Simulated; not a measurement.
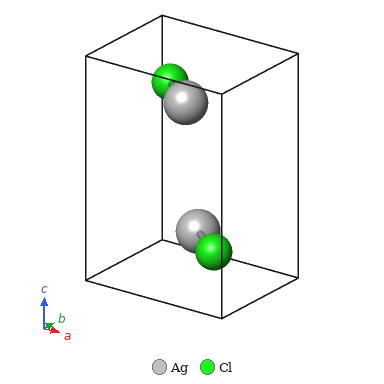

System: AgCl, space group Cmcm (No. 63). The picture shows the cell.

Input file:
```
crystal:
  lattice:
    - [1.8631438178, -5.5561090586, 0.0]
    - [1.8631438178, 5.5561090586, 0.0]
    - [0.0, 0.0, 3.9419952114]
  atoms:
    - { symbol: Ag, position: [0.3957836907, 0.6042163093, 0.75] }
    - { symbol: Ag, position: [0.6042163093, 0.3957836907, 0.25] }
    - { symbol: Cl, position: [0.8659204715, 0.1340795285, 0.25] }
    - { symbol: Cl, position: [0.1340795285, 0.8659204715, 0.75] }
kpoints:
  mp_grid: { grid: [6, 6, 6] }
hamiltonian:
  xc: pbe
scf:
  occupations: { method: fixed }
dielectric: {}
```

Launched with:
```bash
dft run input.yaml --threads 2 --pin off --max-ram 2211MiB --backend cpu --events-out ev --progress --plain --runs-dir out
```

Computed with an electronic-structure code: Born effective charges by linear response at the zone centre, in units of the proton charge, Cartesian axes of the given cell; DFT, PBE, plane waves, PAW. Level: PBE, no spin polarisation.

- periodic directions: 3
- potentials: PAW
- wave cutoff: 420 eV
- k mesh: 6×6×6

What does the calculation give for the mean Born effective charge of each atom? The cases: Ag 1; Ag 2; Cl 1; Cl 2.

All are equal in size, 1.44 e, and the charges add up to 0.00 e. Ag 1, Ag 2, Cl 1 and Cl 2 are equally anisotropic; for Ag 1: its diagonal components run from 1.31 to 1.57 e. The Born charge xx, in e, is 1.571 for Ag 1, 1.571 for Ag 2, −1.571 for Cl 1 and −1.571 for Cl 2. The Born charge zz, in e, is 1.436 for Ag 1, 1.436 for Ag 2, −1.436 for Cl 1 and −1.436 for Cl 2.

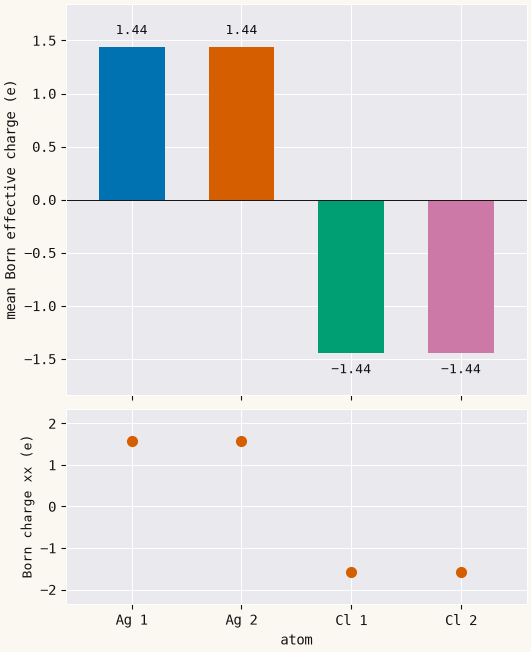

Time and hardware: the run behind this (4 atoms in its input) took 1.7 min on 2 threads of Arm Neoverse V2, with a peak memory of 1.3 GiB. The host was shared with other jobs. The program was a development build.
